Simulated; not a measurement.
# Nudged elastic band of LiSi16C16 (charge +1) (part 3 of 3)

The same run, continued: LiSi16C16 (defect cell, 33 atoms in the cell, total charge +1); DFT PBE, scalar-relativistic, plane waves, PAW, no spin polarisation; cutoff 420 eV, 2×2×2 k-mesh, Gaussian smearing of 0.02 eV. The structure derives from a Materials Project entry. It belongs to a series of runs on one base structure; here: climbing-image band for the jump of Li by 2.54 A.

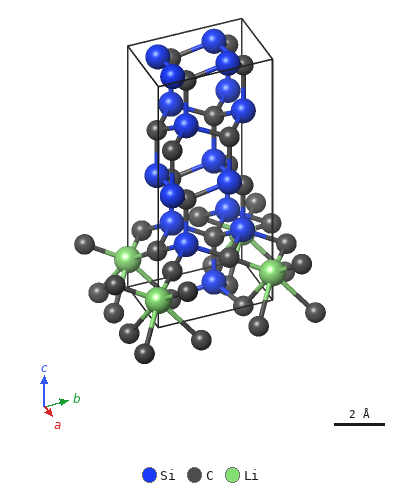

The input geometry (ball-and-stick view of the cell of the calculation, seen slightly off an axis; bonded neighbours outside the cell are drawn too).

### Output, continued
```
  k-point 1: bands = ["-36.1724", "-5.6961", "-5.4035", "-3.5429", "-3.2260", "-2.7087", "-2.4611", "-2.4611", "-2.2289", "-2.1789", "-2.1789", "-1.3178", "-1.2360", "-1.2360", "-1.0705", "-1.0705", "-1.0640", "1.0255", "1.0255", "1.2593", "1.4222", "1.4222", "1.4367", "2.3392", "2.3557", "2.3557", "2.4918", "2.5484", "2.6044", "2.6044", "2.8171", "5.2393", "5.4090", "5.4090", "5.5532", "5.5999", "5.5999", "6.0452", "6.0452", "6.5720", "6.6575", "6.6575", "6.7243", "7.0762", "7.2012", "7.2012", "7.4185", "7.4543", "7.4543", "7.7246", "7.7246", "7.9523", "8.0644", "8.1149", "8.1149", "8.1269", "8.1580", "8.2995", "8.2996", "8.5894", "8.5894", "9.2699", "9.2699", "9.5244", "9.5244", "12.0904", "12.0904", "12.4702", "12.7263", "12.8090", "12.8090", "12.8364", "12.8364", "12.9549", "12.9676", "12.9676", "13.2173", "14.3847", "14.6927", "15.4400", "15.4400", "15.7055", "15.9742", "15.9742", "16.1583", "16.2658", "16.2658", "16.3074", "16.4325", "16.4325", "16.4661", "16.5127", "16.5127", "16.5616", "16.6561", "16.6561", "16.7004", "16.9551"]
  k-point 2: bands = ["-36.1724", "-5.0613", "-4.6661", "-3.8999", "-3.6394", "-3.5590", "-3.5002", "-2.9203", "-2.9009", "-2.0623", "-1.9255", "-1.8699", "-1.8455", "-1.5029", "-1.3398", "-0.6982", "-0.6108", "1.7575", "1.9578", "2.1526", "2.2462", "2.4922", "2.5917", "2.6019", "2.6395", "3.5653", "3.6748", "4.1170", "4.1827", "4.3038", "4.4781", "4.5587", "4.6129", "4.6511", "4.6819", "4.7769", "4.8590", "5.0360", "5.0916", "5.1132", "5.2519", "6.3501", "6.5012", "6.6371", "6.6510", "6.7438", "6.7714", "6.7987", "6.8924", "6.9374", "6.9563", "6.9839", "7.1046", "7.5422", "7.5713", "7.6019", "7.6612", "7.7933", "7.9082", "7.9406", "8.0014", "8.5922", "8.6978", "8.9868", "9.0578", "12.4871", "12.6413", "13.0425", "13.6125", "13.9609", "13.9862", "14.0657", "14.1162", "14.2678", "14.3187", "14.3861", "14.4697", "15.3001", "15.4606", "15.9253", "16.0197", "16.3541", "16.4221", "16.4623", "16.5156", "16.5434", "16.6581", "16.8290", "16.8616", "16.9395", "16.9694", "17.0391", "17.1572", "17.1650", "17.3378", "17.4403", "17.4614", "17.4734"]
  k-point 7: bands = ["-36.1724", "-4.9635", "-4.4251", "-4.3941", "-4.3194", "-3.0083", "-2.7798", "-2.5309", "-2.4781", "-2.4750", "-2.3132", "-2.2477", "-2.2239", "-1.2118", "-1.0683", "-0.9444", "-0.9373", "1.9064", "1.9495", "2.1319", "2.2506", "2.8228", "2.9712", "3.0240", "3.1551", "3.2590", "3.3503", "3.5413", "3.5475", "4.2596", "4.2825", "4.5483", "4.6106", "4.7735", "5.0094", "5.0919", "5.1501", "5.4266", "5.4749", "5.6242", "5.6851", "5.6967", "5.8669", "5.9633", "5.9859", "6.0108", "6.2240", "6.2749", "6.3093", "6.9740", "7.1914", "7.4187", "7.4802", "7.6509", "7.7396", "7.8423", "7.9468", "8.2751", "8.3817", "8.4319", "8.4444", "8.5105", "8.5672", "8.7528", "8.7919", "12.8626", "13.0501", "13.3577", "13.5548", "13.5576", "13.6235", "13.8707", "13.8839", "14.7207", "14.7888", "14.9488", "14.9536", "15.0525", "15.0575", "15.1779", "15.1946", "15.8072", "15.8582", "16.0365", "16.0438", "16.3284", "16.6675", "16.7212", "16.7393", "16.8903", "16.9943", "17.1481", "17.1895", "17.3720", "17.6133", "17.8468", "17.9006", "17.9419"]
this run last wrote the band of iteration 5 to [file]
--- NEB band (5 images, 5 band iterations, 106 SCF iterations) ---
  forward barrier  = 2.043835 eV
  backward barrier = 2.043835 eV
  lagrangian_above_aufbau_ev (what the smearing adds, to first order; not taken off the barriers): saddle image +0.000000 eV, end points +0.000000 and +0.000000 eV
  climbing image's point = of an order that was not read
  energies are F+E_penalty+E_count in eV, relative to image 0
  image     s (Å)  Δ vs image 0  max|band force component| (eV/Å)
      0    0.0000      0.000000                                 —
      1    0.6527      0.981149                          1.232e-2
  *   2    1.3055      2.043835                          1.108e-2
      3    1.9403      0.954722                          9.541e-3
      4    2.5750      0.000000                                 —
  climbing-image geometry (image 2):
  cell:  # Å, volume = 336.0913 Å³
    - [6.1838730322, 0.0, 0.0]
    - [-3.0919365161, 5.3553911397, 0.0]
    - [0.0, 0.0, 10.1485845858]
  atoms:
    - { symbol: Si, position: [0.16764691076672747, 0.33527010117176004, 0.24999717027998455] }
    - { symbol: Si, position: [0.16721236456486316, 0.33440059066029315, 0.7480306789661414] }
    - { symbol: Si, position: [0.16764690195192505, 0.8323431840648853, 0.24999699489619334] }
    - { symbol: Si, position: [0.16721234012140487, 0.8327774027331015, 0.7480308712831182] }
    - { symbol: Si, position: [0.6666711673395125, 0.333318707048238, 0.2545398034381026] }
    - { symbol: Si, position: [0.6666712593824349, 0.3333184281673318, 0.7401603803502416] }
    - { symbol: Si, position: [0.6647200482791094, 0.8323432033988447, 0.24999712525054255] }
    - { symbol: Si, position: [0.6655894122979849, 0.8327775047928121, 0.748030717004578] }
    - { symbol: Si, position: [0.3316196919134264, 0.16579278148526672, 0.49890293512859096] }
    - { symbol: Si, position: [0.3614919916516644, 0.18072983636675846, 1.0023270672991023] }
    - { symbol: Si, position: [0.3333380050060936, 0.6666519599543562, 0.49864773441424004] }
    - { symbol: Si, position: [0.3333380548303527, 0.6666522728475778, 1.0008885024057093] }
    - { symbol: Si, position: [0.8341971305227689, 0.165792829356246, 0.49890289037439556] }
    - { symbol: Si, position: [0.8192621628566104, 0.18072840591447215, 1.0023273062607443] }
    - { symbol: Si, position: [0.8341970966975492, 0.6683701009976114, 0.4989029132764159] }
    - { symbol: Si, position: [0.8192597948597609, 0.6384966310967118, 1.0023271514615408] }
    - { symbol: C, position: [0.16659402462190223, 0.33316402004117673, 0.43694560489492795] }
    - { symbol: C, position: [0.16726822590915968, 0.3345116547138786, 0.9388076501905829] }
    - { symbol: C, position: [0.16659394598718502, 0.8333959064712183, 0.43694549197975063] }
    - { symbol: C, position: [0.16726799045161583, 0.8327218728126706, 0.9388076260001325] }
    - { symbol: C, position: [0.6666712053813924, 0.3333185497052521, 0.4399234908433745] }
    - { symbol: C, position: [0.6666715295666694, 0.3333174259085544, 0.9284223131991081] }
    - { symbol: C, position: [0.6668260153313668, 0.8333959147206959, 0.4369455470376858] }
    - { symbol: C, position: [0.6654787379760675, 0.8327218921942215, 0.9388077629899733] }
    - { symbol: C, position: [0.3361708535832901, 0.16806874418781567, 0.18782012927175862] }
    - { symbol: C, position: [0.33176367946477525, 0.1658646857152701, 0.6871385029350667] }
    - { symbol: C, position: [0.33333807082267813, 0.6666522138261918, 0.18748997878594356] }
    - { symbol: C, position: [0.33333813054033734, 0.666651946626998, 0.6872689528722077] }
    - { symbol: C, position: [0.8319214659903198, 0.16806884321069737, 0.1878203380732749] }
    - { symbol: C, position: [0.8341251047262142, 0.16586480386910654, 0.6871384611800712] }
    - { symbol: C, position: [0.8319213990725818, 0.6638191070942275, 0.18782009091110233] }
    - { symbol: C, position: [0.834125095880958, 0.668225967679013, 0.6871385407515042] }
    - { symbol: Li, position: [4.919001298428595e-6, -1.7313383254715424e-5, -0.013767945906105455] }
```

### The last band as extended XYZ (Å, eV, eV/Å)
```
33
Lattice="6.1839 0.0000 0.0000 -3.0919 5.3554 0.0000 0.0000 0.0000 10.1486" Properties=species:S:1:pos:R:3:forces:R:3 image=0 energy=-14407.41451
Si    0.0002    1.8300    2.5818   -0.0011  -0.0097  -0.0097
Si    0.0001    1.7832    7.5973    0.0004   0.0092   0.0024
Si   -1.5070    4.4404    2.5818   -0.0091   0.0049  -0.0091
Si   -1.5477    4.4639    7.5974    0.0095  -0.0054   0.0021
Si    3.0922    1.7851    2.5407   -0.0003  -0.0002  -0.0146
Si    3.0921    1.7851    7.5458    0.0011   0.0000   0.0088
Si    1.5071    4.4403    2.5818    0.0071   0.0051  -0.0096
Si    1.5476    4.4637    7.5973   -0.0067  -0.0043   0.0031
Si    1.5467    0.8929    5.0722   -0.0004   0.0006   0.0034
Si    1.5952    0.9210   10.0809    0.0061   0.0031   0.0046
Si    0.0000    3.5703    5.0981    0.0010  -0.0005  -0.0058
Si    0.0000    3.5703   10.1467   -0.0003   0.0003   0.0066
Si    4.6377    0.8928    5.0722   -0.0002  -0.0001   0.0018
Si    4.5891    0.9207   10.0810   -0.0080   0.0050   0.0035
Si    3.0921    3.5696    5.0722   -0.0009  -0.0002   0.0029
Si    3.0919    3.5136   10.0809    0.0007  -0.0079   0.0049
C     0.0002    1.7893    4.4590   -0.0003   0.0068   0.0012
C     0.0002    1.7791    9.5216   -0.0009   0.0051  -0.0017
C    -1.5423    4.4608    4.4590    0.0068  -0.0041   0.0000
C    -1.5513    4.4660    9.5216    0.0059  -0.0037  -0.0016
C     3.0923    1.7850    4.4389   -0.0017   0.0006   0.0048
C     3.0922    1.7850    9.4537   -0.0002   0.0003   0.0011
C     1.5425    4.4606    4.4590   -0.0057  -0.0032   0.0006
C     1.5512    4.4657    9.5216   -0.0049  -0.0021  -0.0024
C     1.5492    0.8945    1.8941   -0.0050  -0.0049   0.0107
C     1.5428    0.8907    6.9749   -0.0029  -0.0015  -0.0081
C    -0.0001    3.5703    1.9070    0.0030  -0.0001  -0.0068
C    -0.0001    3.5703    6.9970    0.0006  -0.0001   0.0009
C     4.6350    0.8942    1.8941    0.0056  -0.0025   0.0108
C     4.6415    0.8905    6.9750   -0.0003  -0.0001  -0.0077
C     3.0919    3.5666    1.8941    0.0025   0.0070   0.0104
C     3.0920    3.5740    6.9749   -0.0004   0.0024  -0.0079
Li    0.0004   -0.0001    1.1488   -0.0010   0.0002   0.0004
33
Lattice="6.1839 0.0000 0.0000 -3.0919 5.3554 0.0000 0.0000 0.0000 10.1486" Properties=species:S:1:pos:R:3:forces:R:3 image=2 energy=-14405.37067
Si    0.0001    1.7955    2.5371    0.0000   0.0011   0.0051
Si    0.0001    1.7908    7.5915    0.0000  -0.0005   0.0068
Si   -1.5368    4.4575    2.5371    0.0010  -0.0006   0.0051
Si   -1.5409    4.4598    7.5915   -0.0005   0.0003   0.0068
Si    3.0920    1.7851    2.5832    0.0000   0.0000   0.0087
Si    3.0920    1.7851    7.5116    0.0000   0.0000   0.0101
Si    1.5370    4.4575    2.5371   -0.0010  -0.0006   0.0051
Si    1.5410    4.4598    7.5915    0.0005   0.0003   0.0068
Si    1.5381    0.8879    5.0632    0.0054   0.0031   0.0049
Si    1.6766    0.9679   10.1722   -0.0065  -0.0039   0.0021
Si    0.0001    3.5702    5.0606    0.0000   0.0000   0.0097
Si    0.0001    3.5702   10.1576    0.0000   0.0000  -0.0034
Si    4.6459    0.8879    5.0632   -0.0054   0.0031   0.0049
Si    4.5074    0.9679   10.1722    0.0065  -0.0038   0.0021
Si    3.0920    3.5794    5.0632    0.0000  -0.0063   0.0049
Si    3.0920    3.4194   10.1722    0.0001   0.0076   0.0021
C     0.0001    1.7842    4.4344    0.0000  -0.0019  -0.0068
C     0.0001    1.7914    9.5276    0.0000   0.0026  -0.0049
C    -1.5466    4.4632    4.4344   -0.0016   0.0009  -0.0068
C    -1.5404    4.4596    9.5276    0.0023  -0.0014  -0.0049
C     3.0920    1.7851    4.4646    0.0000   0.0000  -0.0030
C     3.0920    1.7850    9.4222    0.0000   0.0000  -0.0084
C     1.5468    4.4632    4.4344    0.0016   0.0009  -0.0068
C     1.5405    4.4596    9.5276   -0.0023  -0.0014  -0.0049
C     1.5592    0.9001    1.9061   -0.0019  -0.0011  -0.0080
C     1.5387    0.8883    6.9735    0.0002   0.0001  -0.0036
C     0.0001    3.5702    1.9028    0.0000   0.0000   0.0007
C     0.0001    3.5702    6.9748    0.0000   0.0000  -0.0111
C     4.6248    0.9001    1.9061    0.0020  -0.0011  -0.0080
C     4.6453    0.8883    6.9735   -0.0002   0.0001  -0.0036
C     3.0920    3.5550    1.9061    0.0000   0.0022  -0.0080
C     3.0920    3.5786    6.9735    0.0000  -0.0003  -0.0036
Li    0.0001   -0.0001   -0.1397   -0.0001   0.0002   0.0100
33
Lattice="6.1839 0.0000 0.0000 -3.0919 5.3554 0.0000 0.0000 0.0000 10.1486" Properties=species:S:1:pos:R:3:forces:R:3 image=4 energy=-14407.41451
Si    0.0001    1.7854    2.5351   -0.0002   0.0001   0.0018
Si    0.0000    1.8414    7.5438    0.0003   0.0094   0.0035
Si   -1.5453    4.4623    2.5350    0.0004   0.0006   0.0034
Si   -1.4967    4.4344    7.5438    0.0058  -0.0037   0.0046
Si    3.0920    1.7851    2.5609    0.0001  -0.0011  -0.0058
Si    3.0919    1.7852    7.6096    0.0001   0.0004   0.0067
Si    1.5455    4.4624    2.5350   -0.0006   0.0007   0.0029
Si    1.4969    4.4345    7.5437   -0.0065  -0.0046   0.0049
Si    1.5444    0.8915    5.0602    0.0081   0.0043   0.0024
Si    1.5849    0.9149   10.1932   -0.0090  -0.0039  -0.0097
Si    0.0000    3.5701    5.0087    0.0005  -0.0010   0.0088
Si    0.0001    3.5700   10.1522   -0.0003   0.0002  -0.0146
Si    4.6395    0.8916    5.0601   -0.0071   0.0037   0.0031
Si    4.5989    0.9149   10.1932    0.0080  -0.0035  -0.0096
Si    3.0920    3.5723    5.0602    0.0001  -0.0109   0.0021
Si    3.0920    3.5253   10.1933   -0.0003   0.0103  -0.0091
C     0.0000    1.7810    4.4378   -0.0003   0.0002  -0.0077
C     0.0000    1.7885    9.5055    0.0006  -0.0061   0.0108
C    -1.5491    4.4646    4.4378   -0.0027   0.0017  -0.0081
C    -1.5427    4.4610    9.5055   -0.0068   0.0019   0.0107
C     3.0919    1.7852    4.4599    0.0002  -0.0005   0.0009
C     3.0919    1.7852    9.5185    0.0014  -0.0027  -0.0068
C     1.5492    4.4646    4.4378    0.0019   0.0015  -0.0079
C     1.5427    4.4610    9.5055    0.0073   0.0014   0.0104
C     1.5497    0.8945    1.9218    0.0057   0.0037   0.0012
C     1.5408    0.8894    6.9845    0.0040   0.0034  -0.0017
C     0.0001    3.5699    1.9018   -0.0004   0.0017   0.0048
C     0.0001    3.5700    6.9166    0.0002   0.0003   0.0011
C     4.6342    0.8945    1.9219   -0.0056   0.0034   0.0006
C     4.6430    0.8894    6.9845   -0.0043   0.0032  -0.0024
C     3.0920    3.5661    1.9219   -0.0001  -0.0079   0.0000
C     3.0920    3.5764    6.9845   -0.0003  -0.0069  -0.0016
Li    0.0001   -0.0004   -1.3883   -0.0003   0.0010   0.0004
```

Run time: a run of the PBE path search behind this (33 atoms in its input) took 72 s of wall time on 4 threads of Arm Neoverse V2, with a peak memory of 1.7 GiB. Launch command: `dft run input.yaml --threads 4 --pin off --max-ram 8192MiB --backend cpu --events-out ev --progress --plain --runs-dir out`. The host was shared, and the program was a development build.
